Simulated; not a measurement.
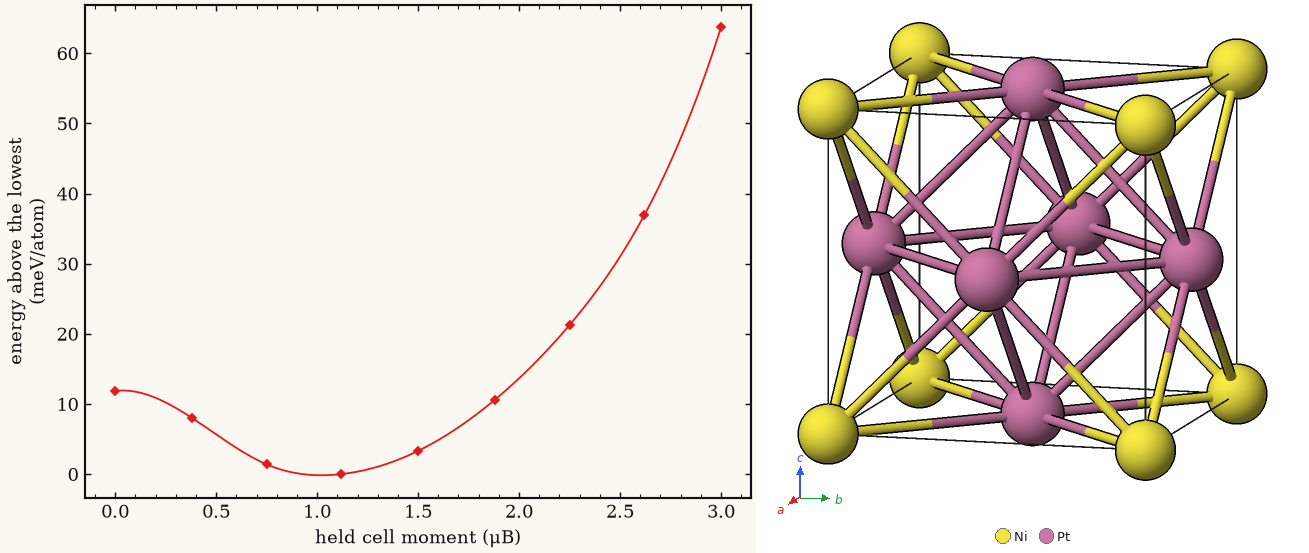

The plot gives the computed energy above the lowest against held cell moment for NiPt₃, space group Pm-3m (No. 221). The conventional cell is drawn beside the plot.

Starting cell:
```
CELL_PARAMETERS angstrom
3.85504 0.00000 0.00000
0.00000 3.85504 0.00000
0.00000 0.00000 3.85504
ATOMIC_POSITIONS crystal
Ni 0.00000 0.00000 0.00000
Pt 0.00000 0.50000 0.50000
Pt 0.50000 0.00000 0.50000
Pt 0.50000 0.50000 0.00000
```

Calculation: fixed-spin-moment curve at fixed atoms: the total collinear moment of the cell is held, energies count from the lowest point of the curve, pressure is positive in compression; plane-wave DFT of a periodic cell. Level: PBE, collinear spin.

```json
{"setting": "cell charge", "value": "0 e"}
{"setting": "exact exchange fraction", "value": "0"}
{"setting": "potentials", "value": "PAW default"}
{"setting": "wave cutoff", "value": "420 eV"}
{"setting": "k mesh", "value": "12x12x12"}
{"setting": "k shift", "value": "none"}
{"setting": "occupation rule", "value": "Gaussian"}
{"setting": "occupation width", "value": "0.1 eV"}
```

From this curve and the settings, what does the calculation give for the pressure and largest site moment at the same points?

The pressure rises from 3.632 GPa at held cell moment 0.00 μB to 7.272 GPa at 3.00 μB. The largest site moment rises from 0.000 μB at held cell moment 0.00 μB to 1.114 μB at 3.00 μB.

| held cell moment (μB) | pressure (GPa) | largest site moment (μB) |
| --- | --- | --- |
| 0.00 | 3.632 | 0.000 |
| 0.38 | 3.811 | 0.401 |
| 0.75 | 4.007 | 0.599 |
| 1.12 | 4.259 | 0.699 |
| 1.50 | 4.654 | 0.794 |
| 1.88 | 5.148 | 0.887 |
| 2.25 | 5.714 | 0.984 |
| 2.62 | 6.388 | 1.052 |
| 3.00 | 7.272 | 1.114 |

Keep in mind: one run started without moments.

Time and hardware: 9 timed runs behind this (PBE single point; inputs of 4 atoms) took 16 to 29 s of wall time each (median 26 s), on one thread of Arm Neoverse V2. Launch command: `dft run input.yaml --threads 1 --pin off --max-ram 2560MiB --backend cpu --events-out ev --progress --plain --runs-dir out`. The hosts were shared, and the program was a development build.
